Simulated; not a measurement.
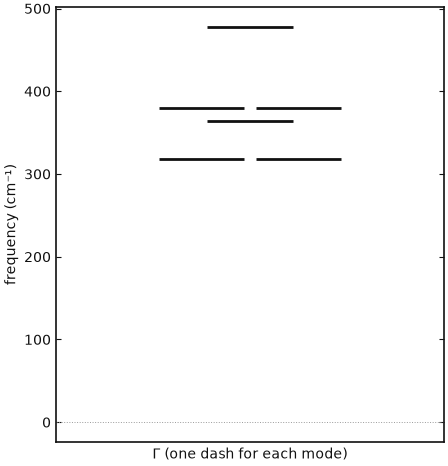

The picture above shows the zone-centre optical phonon frequencies (the three acoustic modes are left out) for Si₂Mo, space group I4/mmm (No. 139).

Starting cell:
```xyz
3
Lattice="-1.5552 1.5552 3.8339 1.5552 -1.5552 3.8339 1.5552 1.5552 -3.8339" Properties=species:S:1:pos:R:3 pbc="T T T"
Si    0.0000    0.0000    2.5613
Si    0.0000    0.0000    5.1066
Mo    0.0000    0.0000    0.0000
```

How it was computed, with an electronic-structure code: harmonic phonon frequencies at the zone centre with atoms at rest in the given cell, without the long-range term of polar modes, the three translations left out, imaginary frequencies are negative; plane waves with PAW datasets, Γ-centred k mesh. Level: PBEsol, no spin polarisation.

- wave cutoff: 420 eV
- k mesh: 18×18×18
- occupations: Fermi–Dirac
- smearing width: 0.15 eV
- pressure: 18 GPa
- phonon method: linear response

This calculation gives: highest mode 477.4 cm⁻¹ and lowest optical mode 318.2 cm⁻¹.

Now the cell is expanded by 4.2 % in volume, to 12.88 Å³/atom, with shape and atoms relaxed (pressure 7 GPa against 18). Predict the effect.

The highest mode falls from 477.4 to 452.5 cm⁻¹ (−5.2 %) and the lowest optical mode falls from 318.2 to 295.0 cm⁻¹ (−7.3 %). The shift of the highest mode amounts to a Grüneisen parameter of 1.32.

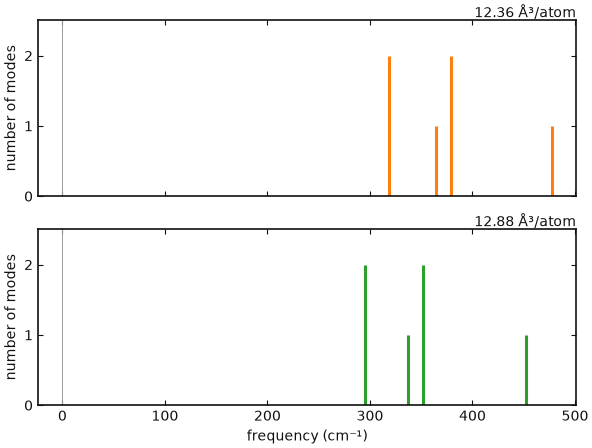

The two results together.

For both, limits of the calculation: metal sensitive to the k mesh.

Time and hardware: of two timed runs behind this (PBEsol phonon), the shorter took 3.2 min of wall time and the longer 3.3 min, on one thread of Arm Neoverse V2. Launch command: `dft run input.yaml --threads 1 --pin off --max-ram 3072MiB --backend cpu --events-out ev --progress --plain --runs-dir out`. The hosts were shared with other jobs. The program was a development build.
